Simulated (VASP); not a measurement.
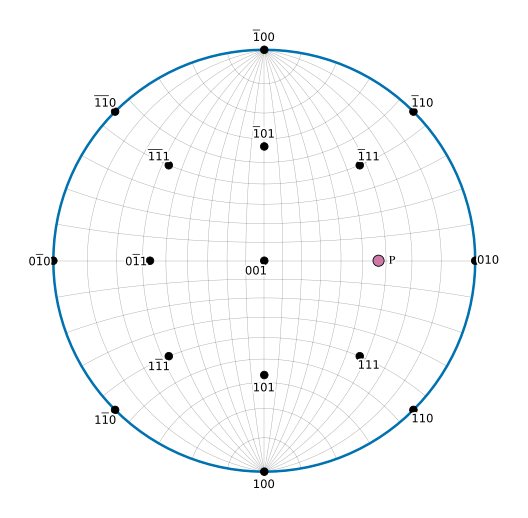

For BPO₄, the geometry relaxed with VASP Kohn-Sham DFT of a periodic cell, PBE with D3, VASP PAW PBE potentials, recommended (VASP 6.6.1): stereographic projection of plane normals (upper hemisphere) centred on (0 0 1). Symmetry computed with spglib at a tolerance of 0.002 Å; standard conventional cell.

a = 4.368 Å, b = 4.368 Å, c = 6.699 Å, α = 90.00°, β = 90.00°, γ = 90.00°.

Index the pole marked P.

P is (0 1 1), 56.9° from the centre.

Which zone does the coloured great circle trace?

The zone [0 0 1]: its poles satisfy l = 0.

What is the angle between the normals of (−1 0 1) and (1 −1 0), and what are their d_hkl = 1/|g|?

126.3°; d = 3.659 Å and 3.089 Å.

Cost: the PBE+D3 cell relaxation behind this (6 atoms in its input) took 9.1 min (wall time) on one MPI rank of Intel Xeon 6975P-C (Granite Rapids). Launch command: `mpirun -np 1 vasp_std > vasp.out`. The host was shared with other jobs.
